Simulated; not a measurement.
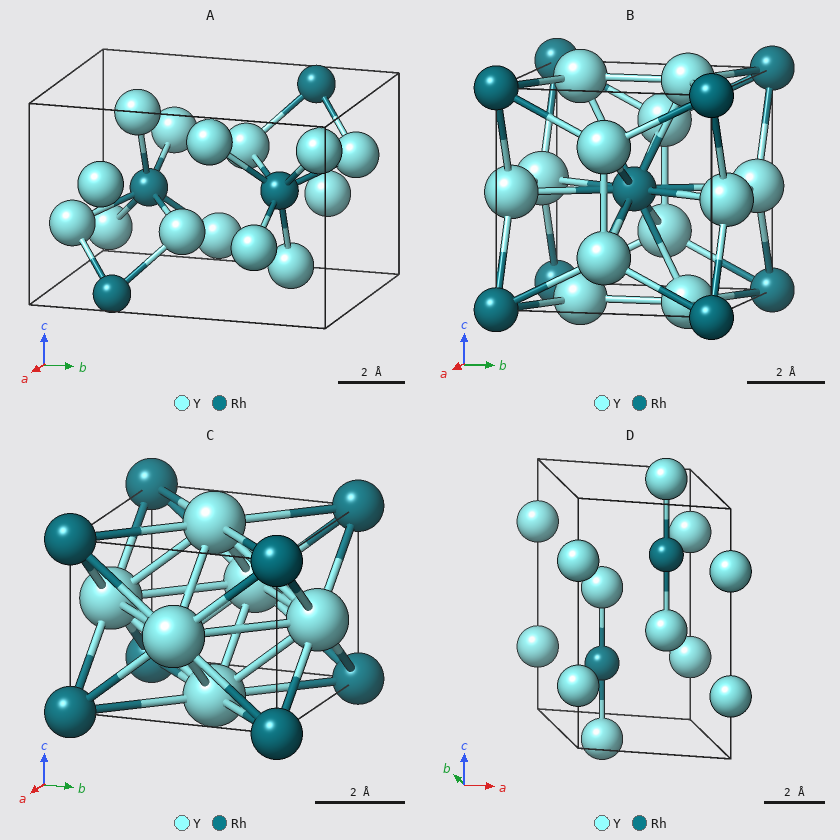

Four structures of Y₃Rh, each relaxed to rest (conventional cells in solid outline, small ones repeated, each panel with its own scale). Method: DFT PBE, scalar-relativistic, plane waves, PAW, without spin polarisation.

What are the structures shown?

Answer. A: 16 atoms a cell on a primitive orthorhombic lattice, Pnma; B: Cr₃Si (A15) type, Pm-3n; C: 4 atoms a cell on a primitive tetragonal lattice, P4/mmm; D: 8 atoms a cell on a primitive hexagonal lattice, P6_3/mmc.

Rank them by energy, lowest first.

Answer. A, then D (+199 meV/atom), C (+375 meV/atom) and B (+452 meV/atom), energies at zero smearing.

Collect the results in a table.

Answer.
| panel | structure | E − E(lowest) (meV/atom) | volume (Å³/atom) | gap (eV) |
| --- | --- | --- | --- | --- |
| A | Pnma | 0 | 27.2 | metal |
| D | P6_3/mmc | 199 | 26.7 | metal |
| C | P4/mmm | 375 | 25.2 | metal |
| B | Pm-3n | 452 | 25.2 | metal |

Some of these may be structure types tried for this composition rather than known phases, and the most stable form need not be among them. Gaps are taken on the k-mesh, the band path or extra points of each run.

Timing: 4 timed runs behind this (PBE cell relaxation; inputs of 4 to 16 atoms) took 46 s to 14 min of wall time each, on one thread of various AMD EPYC, Arm Neoverse and Intel Xeon processors. The hosts were shared, so the times are rough. The program was a development build.
